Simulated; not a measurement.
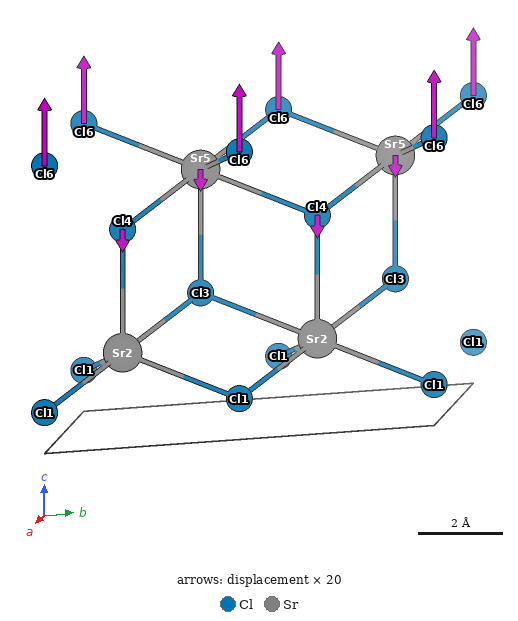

This is a constrained relaxation of a slab of composition SrCl2 (cut from the Fm-3m phase). The starting structure is drawn; purple arrows show the displacements, magnified 20 times.

Style: ball-and-stick. Shown: the 1 × 2 repeat of the cell, outlined in the plane, without the vacuum, slightly off an axis.

Case: clean slab, lower half held. The slab is the (1 1 1) face of SrCl2. 3 atoms are held fixed.

Method: DFT PBE+D3(BJ), scalar-relativistic, plane waves, PAW. Set-up: plane-wave cutoff 420 eV; k-point mesh 6 × 6 × 1; occupations gaussian; smearing width 0.05 eV; no spin polarisation; dipole correction; atoms relaxed in a fixed cell; force threshold 0.03 eV/Å; at most 70 steps.

**Atoms of which element are displaced furthest, and by how much?**

Chlorine: up to 0.084 Å, against 0.028 Å for strontium.

**What happened in the run?**

The atom that moves furthest is Cl6 (0.084 Å along the normal (+c)). By element the largest moves are Cl 0.084 Å, Sr 0.028 Å. The cell stays as it was. Among the contacts that change: Sr5–Cl6 3.013 → 3.051 Å, Cl3–Sr5 3.013 → 2.985 Å. Among the angles between lasting bonds that change: Sr5–Cl6–Sr5 109.5° → 107.4°. Over 2 accepted moves (3 points after the start) the energy falls by 14.3 meV per cell of the calculation. Largest force component left free by the constraints: 0.24 eV/Å at the start, 0.0083 eV/Å at the end. 1 step only repeated the SCF at the same geometry. The run took of the order of 40 core-seconds on a shared host.
